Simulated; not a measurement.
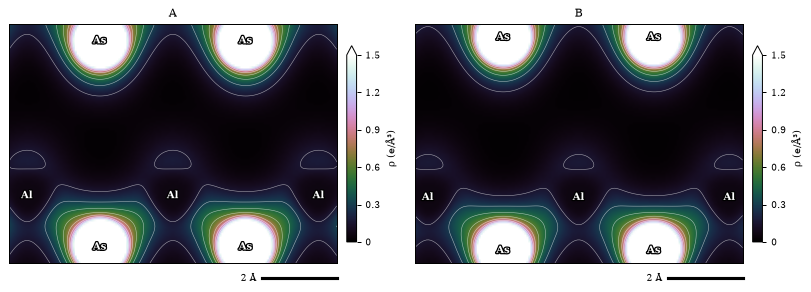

AlAs. The valence pseudo-density of two cells that differ in size, on the (011̄) plane of each (indices in the axes of the calculation cell), at one length scale and on one colour scale; one has 21.3 and the other 23.6 Å³ an atom.

All numbers below come from Kohn-Sham DFT of a periodic cell, revPBE0, built-in PAW.

The density is the valence pseudo-density of a PAW calculation; it isn't the true density close to the nuclei.

The larger cell:

```yaml
crystal:
  lattice:
    - [0.00000, 2.86765, 2.86765]
    - [2.86765, 0.00000, 2.86765]
    - [2.86765, 2.86765, 0.00000]
  atoms:
    - { symbol: As, position: [0.75000, 0.75000, 0.75000] }
    - { symbol: Al, position: [0.00000, 0.00000, 0.00000] }
```

The smaller cell: a = 3.921 Å, b = 3.921 Å, c = 3.921 Å, α = 60.00°, β = 60.00°, γ = 60.00°.

**Which is the denser cell? Describe the effect of the change.**

Panel A is the smaller cell, by 10 % in volume. From the larger cell to the smaller, Al–As goes from 2.48 to 2.40 Å, and the density at its midpoint from 0.48 to 0.53 e/Å³; the pressure goes from −1.0 to 8 GPa; the Kohn–Sham gap goes from 2.9 eV to 2.7 eV.

Time and hardware: of two timed runs behind this (revPBE0 single point; inputs of 2 atoms), the shorter took 4.6 s of wall time and the longer 4.8 s, on 2 threads of AMD EPYC 9R45 (Zen 5). The hosts were shared with other jobs. The program was a development build.
